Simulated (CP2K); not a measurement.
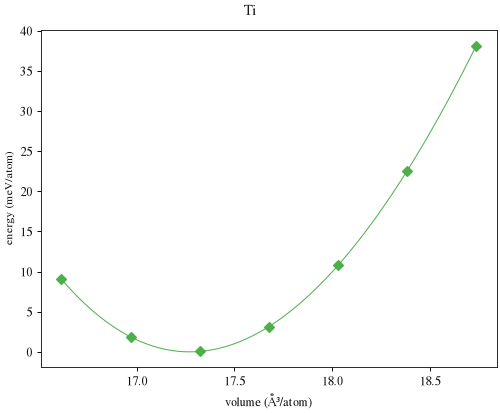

The figure shows the energy against volume for Ti, space group Im-3m (No. 229).

Structure:
```xyz
1
Lattice="2.8423 0.0000 0.0000 -0.9474 2.6797 0.0000 -0.9474 -1.3399 2.3207" Properties=species:S:1:pos:R:3 pbc="T T T"
Ti    0.0000    0.0000    0.0000
```

Computed with CP2K 2026.2: DFT in Gaussian orbitals with a plane-wave density, no spin polarisation; energies at scaled volumes of the given cell, shape and fractions fixed, counted from the fit's minimum, third-order Birch-Murnaghan fit. Level: r2SCAN.

- k mesh: 11×11×11
- occupations: Fermi–Dirac
- smearing width: 0.05 eV
- potentials: GTH SCAN with UZH TZVP basis
- density cutoff: 9184 eV
- program settings: ngrids 5, basis sets Ti TZVP-MOLOPT-SCAN-GTH-q12, cutoff ry 675 Ry, rel cutoff ry 60 Ry

From this curve and the settings, what does the calculation give for the pressure at the same points?

The pressure falls from 4.52 GPa at volume 16.62 Å³/atom to −7.88 GPa at 18.74 Å³/atom, and changes sign near 17.27 Å³/atom.

```json
{"volume (Å³/atom)": "16.62", "pressure (GPa)": "4.52"}
{"volume (Å³/atom)": "16.97", "pressure (GPa)": "2.00"}
{"volume (Å³/atom)": "17.32", "pressure (GPa)": "-0.32"}
{"volume (Å³/atom)": "17.68", "pressure (GPa)": "-2.46"}
{"volume (Å³/atom)": "18.03", "pressure (GPa)": "-4.42"}
{"volume (Å³/atom)": "18.38", "pressure (GPa)": "-6.23"}
{"volume (Å³/atom)": "18.74", "pressure (GPa)": "-7.88"}
```

The r2SCAN equation of state behind this took 13 min on one thread of Arm Neoverse V2. The host was shared with other jobs, which can slow a run.
